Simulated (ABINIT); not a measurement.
## I: optical-spectrum calculation (part 2 of 2)

Continued. System: I (Fmmm, 1 atom in the cell). Method: Kohn-Sham DFT of a periodic cell, PBEsol, PseudoDojo NC SR PBEsol v0.4.1 standard, no spin polarisation (ABINIT 10.8.3); cutoff 843.55 eV, 10×10×10 k-mesh, fermi-dirac of 0.05 eV. The structure derives from a Materials Project entry.

Geometry of the input (Å; fractional positions):
```
0.0000  2.3656  3.9098
2.1922  0.0000  3.9098
2.1922  2.3656  0.0000
I  0.0000  0.0000  0.0000
```

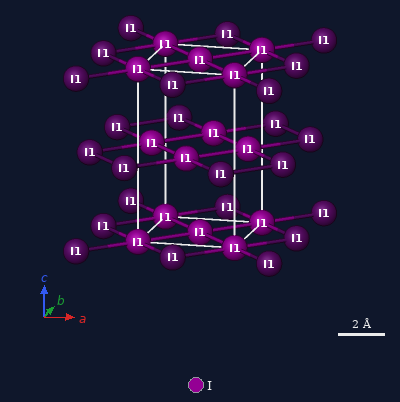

Figure 1. The structure (ball-and-stick view of the cell 4 times as large as that of the calculation, set on its symmetry axes, seen slightly off an axis; neighbours outside the cell are drawn fainter; atoms are numbered from 1 in the order of the input). An atom can appear more than once, as a periodic image.

**Log, continued**
```
 Cartesian components of stress tensor (hartree/bohr^3)
  sigma(1 1)=  5.86470873E-05  sigma(3 2)= -6.22680532E-14
  sigma(2 2)=  6.80130147E-05  sigma(3 1)=  1.71862388E-15
  sigma(3 3)=  1.79225006E-05  sigma(2 1)=  1.08213937E-13

--- !ResultsGS
iteration_state: {dtset: 1, }
comment   : Summary of ground state results
lattice_vectors:
- [  0.0000000,   4.4703370,   7.3885270, ]
- [  4.1427435,   0.0000000,   7.3885270, ]
- [  4.1427435,   4.4703370,   0.0000000, ]
lattice_lengths: [   8.63564,    8.47069,    6.09477, ]
lattice_angles: [ 70.584,  67.686,  41.731, ] # degrees, (23, 13, 12)
lattice_volume:   2.7366305E+02
convergence: {deltae: -7.105E-15, res2:  8.855E-13, residm:  1.272E-04, diffor: null, }
etotal    :  -1.29478299E+01
entropy   :   0.00000000E+00
fermie    :   7.38295991E-02
cartesian_stress_tensor: # hartree/bohr^3
- [  5.86470873E-05,   1.08213937E-13,   1.71862388E-15, ]
- [  1.08213937E-13,   6.80130147E-05,  -6.22680532E-14, ]
- [  1.71862388E-15,  -6.22680532E-14,   1.79225006E-05, ]
pressure_GPa:  -1.4179E+00
xred      :
- [  0.0000E+00,   0.0000E+00,   0.0000E+00,  I]
cartesian_forces: # hartree/bohr
- [ -0.00000000E+00,  -0.00000000E+00,  -0.00000000E+00, ]
force_length_stats: {min:   0.00000000E+00, max:   0.00000000E+00, mean:   0.00000000E+00, }
...

 Integrated electronic density in atomic spheres:
 ------------------------------------------------
 Atom  Sphere_radius  Integrated_density
    1        2.00000          2.81353355
================================================================================

 ----iterations are completed or convergence reached----

 Mean square residual over all n,k,spin=   25.141E-08; max=  12.724E-05
 reduced coordinates (array xred) for    1 atoms
       0.000000000000      0.000000000000      0.000000000000
 rms dE/dt=  0.0000E+00; max dE/dt=  0.0000E+00; dE/dt below (all hartree)
    1       0.000000000000      0.000000000000      0.000000000000

 cartesian coordinates (angstrom) at end:
    1      0.00000000000000     0.00000000000000     0.00000000000000

 cartesian forces (hartree/bohr) at end:
    1     -0.00000000000000    -0.00000000000000    -0.00000000000000
 frms,max,avg= 0.0000000E+00 0.0000000E+00   0.000E+00  0.000E+00  0.000E+00 h/b

 cartesian forces (eV/Angstrom) at end:
    1     -0.00000000000000    -0.00000000000000    -0.00000000000000
 frms,max,avg= 0.0000000E+00 0.0000000E+00   0.000E+00  0.000E+00  0.000E+00 e/A
 length scales=  8.635638039600  8.470693938300  6.094771239900 bohr
              =  4.569782849063  4.482498189642  3.225214043634 angstroms
 Fermi (or HOMO) energy (hartree) =   0.07383   Average Vxc (hartree)=  -0.31195
 Eigenvalues (hartree) for nkpt= 171  k points:
 kpt#   1, nband=  8, wtk=  0.00100, kpt=  0.0000  0.0000  0.0000 (reduced coord)
  -0.43777    0.00362    0.10221    0.11159    0.23470    0.35216    0.37464    0.52635
      occupation numbers for kpt#   1
   2.00000    2.00000    0.00000    0.00000    0.00000    0.00000    0.00000    0.00000
 prteigrs : prtvol=0 or 1, do not print more k-points.

--- !EnergyTerms
iteration_state     : {dtset: 1, }
comment             : Components of total free energy in Hartree
kinetic             :  3.12165131102802E+00
hartree             :  1.17526013773236E+00
xc                  : -3.92371583166605E+00
Ewald energy        : -1.06015314348391E+01
psp_core            :  4.64062246162617E-01
local_psp           : -5.14027926559890E+00
non_local_psp       :  1.95692824586055E+00
internal            : -1.29476245913205E+01
'-kT*entropy'       : -2.05314077987393E-04
total_energy        : -1.29478299053985E+01
total_energy_eV     : -3.52328400603063E+02
band_energy         : -8.66361900236246E-01
...

 Cartesian components of stress tensor (hartree/bohr^3)
  sigma(1 1)=  5.86470873E-05  sigma(3 2)= -6.22680532E-14
  sigma(2 2)=  6.80130147E-05  sigma(3 1)=  1.71862388E-15
  sigma(3 3)=  1.79225006E-05  sigma(2 1)=  1.08213937E-13

-Cartesian components of stress tensor (GPa)         [Pressure= -1.4179E+00 GPa]
- sigma(1 1)=  1.72545688E+00  sigma(3 2)= -1.83198937E-09
- sigma(2 2)=  2.00101198E+00  sigma(3 1)=  5.05636604E-11
- sigma(3 3)=  5.27298174E-01  sigma(2 1)=  3.18376393E-09

================================================================================
== DATASET  2 ==================================================================

--- !DatasetInfo
iteration_state: {dtset: 2, }
dimensions: {natom: 1, nkpt: 171, mband: 16, nsppol: 1, nspinor: 1, nspden: 1, mpw: 2278, }
cutoff_energies: {ecut:  31.0, pawecutdg:  -1.0, }
electrons: {nelect:   7.00000000E+00, charge:   0.00000000E+00, occopt:   3.00000000E+00, tsmear:   1.83746611E-03, }
meta: {optdriver: 0, ionmov: 0, optcell: 0, iscf: -3, paral_kgb: 0, }
...

 mkfilename : getden/=0, take file _DEN from output of DATASET   1.

 Real(R)+Recip(G) space primitive vectors, cartesian coordinates (Bohr,Bohr^-1):
 R(1)=  0.0000000  4.4703370  7.3885270  G(1)= -0.1206930  0.1118484  0.0676725
 R(2)=  4.1427435  0.0000000  7.3885270  G(2)=  0.1206930 -0.1118484  0.0676725
 R(3)=  4.1427435  4.4703370  0.0000000  G(3)=  0.1206930  0.1118484 -0.0676725
 Unit cell volume ucvol=  2.7366305E+02 bohr^3
 Angles (23,13,12)=  7.05836908E+01  6.76855441E+01  4.17307651E+01 degrees

 getcut: wavevector=  0.0000  0.0000  0.0000  ngfft=  45  45  45
         ecut(hartree)=     31.000   => boxcut(ratio)=   2.03300
--------------------------------------------------------------------------------

================================================================================

--- !BeginCycle
iteration_state: {dtset: 2, }
solver: {iscf: -3, nstep: 120, nline: 4, wfoptalg: 0, }
tolerances: {tolwfr: 1.00E-12, }
...

     iter   Etot(hartree)      deltaE(h)  residm     vres2
 Non-SCF case, kpt    1 (  0.00000  0.00000  0.00000), residuals and eigenvalues=
  9.65E-13  6.10E-13  2.57E-13  2.12E-13  8.89E-13  2.89E-13  2.66E-13  3.17E-13
  1.43E-13  2.72E-13  1.43E-13  3.51E-13  8.93E-13  7.86E-10  5.47E-07  8.31E-04
 -4.3777E-01  3.6225E-03  1.0221E-01  1.1159E-01  2.3470E-01  3.5216E-01
  3.7464E-01  5.2633E-01  5.3433E-01  5.3743E-01  5.7439E-01  7.4125E-01
  7.4259E-01  8.8082E-01  9.5382E-01  1.0349E+00
 prteigrs : prtvol=0 or 1, do not print more k-points.

--- !ResultsGS
iteration_state: {dtset: 2, }
comment   : Summary of ground state results
lattice_vectors:
- [  0.0000000,   4.4703370,   7.3885270, ]
- [  4.1427435,   0.0000000,   7.3885270, ]
- [  4.1427435,   4.4703370,   0.0000000, ]
lattice_lengths: [   8.63564,    8.47069,    6.09477, ]
lattice_angles: [ 70.584,  67.686,  41.731, ] # degrees, (23, 13, 12)
lattice_volume:   2.7366305E+02
convergence: {deltae:  0.000E+00, res2:  0.000E+00, residm:  9.984E-13, diffor:  0.000E+00, }
etotal    :  -1.29478299E+01
entropy   :   0.00000000E+00
fermie    :   7.38295975E-02
cartesian_stress_tensor: null
pressure_GPa: null
xred      :
- [  0.0000E+00,   0.0000E+00,   0.0000E+00,  I]
cartesian_forces: null
force_length_stats: {min: null, max: null, mean: null, }
...

 Integrated electronic density in atomic spheres:
 ------------------------------------------------
 Atom  Sphere_radius  Integrated_density
    1        2.00000          2.81353355
================================================================================

 ----iterations are completed or convergence reached----

 Mean square residual over all n,k,spin=   42.703E-14; max=  99.837E-14
 reduced coordinates (array xred) for    1 atoms
       0.000000000000      0.000000000000      0.000000000000

 cartesian coordinates (angstrom) at end:
    1      0.00000000000000     0.00000000000000     0.00000000000000
 length scales=  8.635638039600  8.470693938300  6.094771239900 bohr
              =  4.569782849063  4.482498189642  3.225214043634 angstroms
 Eigenvalues (hartree) for nkpt= 171  k points:
 kpt#   1, nband= 16, wtk=  0.00100, kpt=  0.0000  0.0000  0.0000 (reduced coord)
  -0.43777    0.00362    0.10221    0.11159    0.23470    0.35216    0.37464    0.52633
   0.53433    0.53743    0.57439    0.74125    0.74259    0.88082    0.95382    1.03488
      occupation numbers for kpt#   1
   2.00000    2.00000    0.00000    0.00000    0.00000    0.00000    0.00000    0.00000
   0.00000    0.00000    0.00000    0.00000    0.00000    0.00000    0.00000    0.00000
 prteigrs : prtvol=0 or 1, do not print more k-points.

--- !EnergyTerms
iteration_state     : {dtset: 2, }
comment             : Components of total free energy in Hartree
kinetic             :  3.12165124268339E+00
hartree             :  1.17526013773236E+00
xc                  : -3.92371583166605E+00
Ewald energy        : -1.06015314348391E+01
psp_core            :  4.64062246162617E-01
local_psp           : -5.14027926559890E+00
non_local_psp       :  1.95692830970797E+00
internal            : -1.29476245958177E+01
'-kT*entropy'       : -2.05314076540487E-04
total_energy        : -1.29478299098943E+01
...

--- !EnergyTermsDC
iteration_state     : {dtset: 2, }
comment             : '"Double-counting" decomposition of free energy'
band_energy         : -8.66361909456679E-01
Ewald energy        : -1.06015314348391E+01
psp_core            :  4.64062246162617E-01
xc_dc               : -1.94379349317082E+00
internal            : -1.29476245913040E+01
'-kT*entropy'       : -2.05314076540487E-04
total_energy_dc     : -1.29478299053806E+01
...

================================================================================
== DATASET  3 ==================================================================

--- !DatasetInfo
iteration_state: {dtset: 3, }
dimensions: {natom: 1, nkpt: 171, mband: 12, nsppol: 1, nspinor: 1, nspden: 1, mpw: 2278, }
cutoff_energies: {ecut:  31.0, pawecutdg:  -1.0, }
electrons: {nelect:   7.00000000E+00, charge:   0.00000000E+00, occopt:   3.00000000E+00, tsmear:   1.83746611E-03, }
meta: {optdriver: 8, wfk_task: 7, }
...

 mkfilename : getwfk/=0, take file _WFK from output of DATASET   2.

--------------------------------------------------------------------------------

 Computation of velocity matrix elements (DDK)

 Parameters extracted from the Abinit header:
    ecut:     31.0
    nkpt:    1000
    mband:   16
    nsppol:  1
    nspinor: 1
    useylm:  0
    inclvkb: 2
    bmin: 1, bmax: 16
    Computing diagonal and off-diagonal matrix elements
    Between band index bmin: 1, bmax: 16

== END DATASET(S) ==============================================================
================================================================================

 -outvars: echo values of variables after computation  --------
            acell      8.6356380396E+00  8.4706939383E+00  6.0947712399E+00 Bohr
           etotal1    -1.2947829905E+01
           etotal2    -1.2947829905E+01
           etotal3     0.0000000000E+00
            fcart1    -0.0000000000E+00 -0.0000000000E+00 -0.0000000000E+00
            fcart3     0.0000000000E+00  0.0000000000E+00  0.0000000000E+00
            rprim      0.0000000000E+00  5.1766145560E-01  8.5558554070E-01
                       4.8906778600E-01  0.0000000000E+00  8.7224578000E-01
                       6.7972092260E-01  7.3347083610E-01  0.0000000000E+00
           strten1     5.8647087291E-05  6.8013014689E-05  1.7922500639E-05
                      -6.2268053155E-14  1.7186238843E-15  1.0821393651E-13
           strten3     0.0000000000E+00  0.0000000000E+00  0.0000000000E+00
                       0.0000000000E+00  0.0000000000E+00  0.0000000000E+00
 Calculation completed.
```

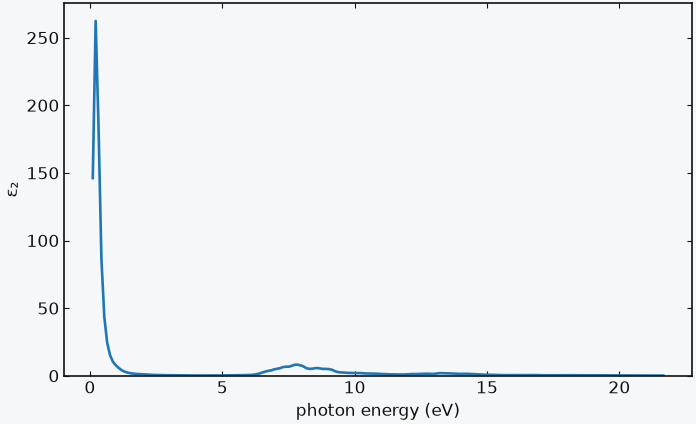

Figure 2. Imaginary part of the dielectric function (first component that the program prints). The highest peak, 262.3, lies at 0.22 eV.
